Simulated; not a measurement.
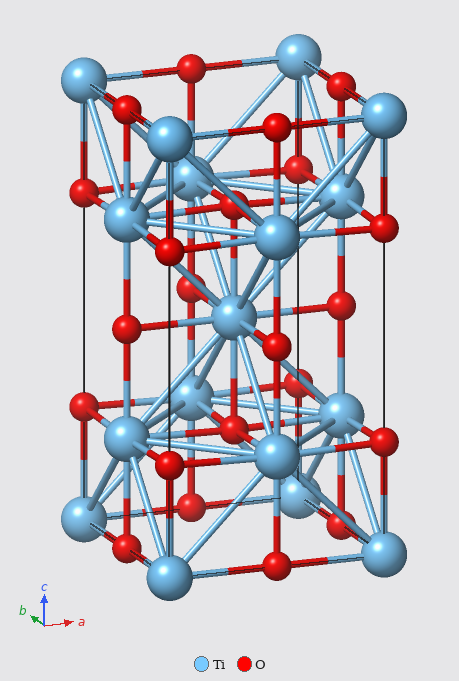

Crystal structure, ball-and-stick style, seen slightly off an axis. Atoms at the boundary of the conventional unit cell (the box) are drawn once for each face, edge or corner they touch. Cell: a = 4.15 Å, b = 4.15 Å, c = 8.20 Å, α = 90.00°, β = 90.00°, γ = 90.00°.

The structure comes from a structure listed in the Materials Project. Earlier steps of the study may have refined or changed the cell and positions. It went into a calculation with the program.

Question: Give a description of the structure.

Answer: It has the composition Ti₃O₄. The symmetry is that of I4/mmm (No. 139), on a body-centred tetragonal lattice. Atoms per cell: 14 (6 Ti, 8 O). Within bonding distance, the neighbour counts come to Ti 14 and O 4 to 5 (mean 4.5).

The numbers come from an electronic-structure code, DFT PBEsol, scalar-relativistic, plane waves, PAW, using a basis cut at 420 eV, k-points about 0.18 Å⁻¹ apart, Gaussian smearing of 0.1 eV, no spin polarisation.

Question: Is the electronic structure metallic or gapped?

Answer: No gap: in this calculation bands cross the Fermi level.

Question: Give the Bader charge of each element.

Answer: Ti +1.74 to +1.78 e; O -1.36 to -1.28 e.

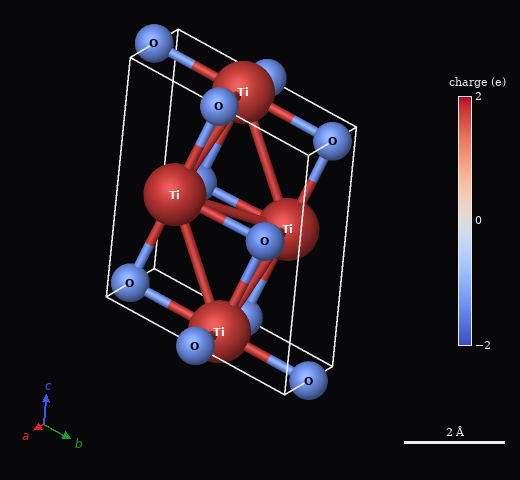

The atoms coloured by those charges. The run's cell of 7 atoms is drawn in a reduced setting, so axes and origin can differ from the first picture.

Question: Is the structure relaxed at this level of theory?

Answer: No. The largest force is 0.12 eV/Å, on O. The pressure is -8.3 GPa, so the cell would contract.

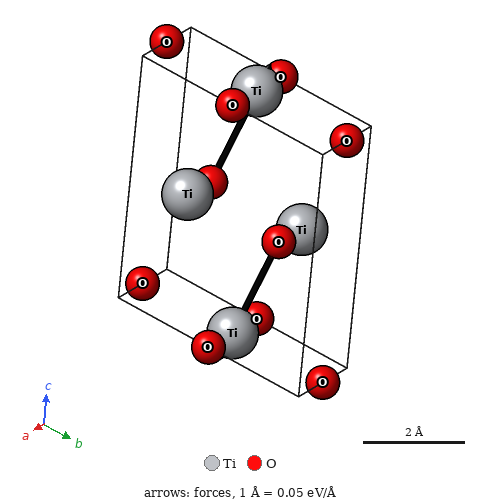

The forces as arrows. The run's cell of 7 atoms is drawn in a reduced setting, so axes and origin can differ from the first picture.

Cost: the PBEsol single point behind this (7 atoms in its input) took 74 s on one thread of Intel Xeon 6975P-C (Granite Rapids), with a peak memory of 0.84 GiB. Launch command: `dft run input.yaml --threads 1 --pin off --max-ram 2560MiB --backend cpu --events-out ev --progress --plain --runs-dir out`. The host was shared, so the time is rough. The program was a development build.
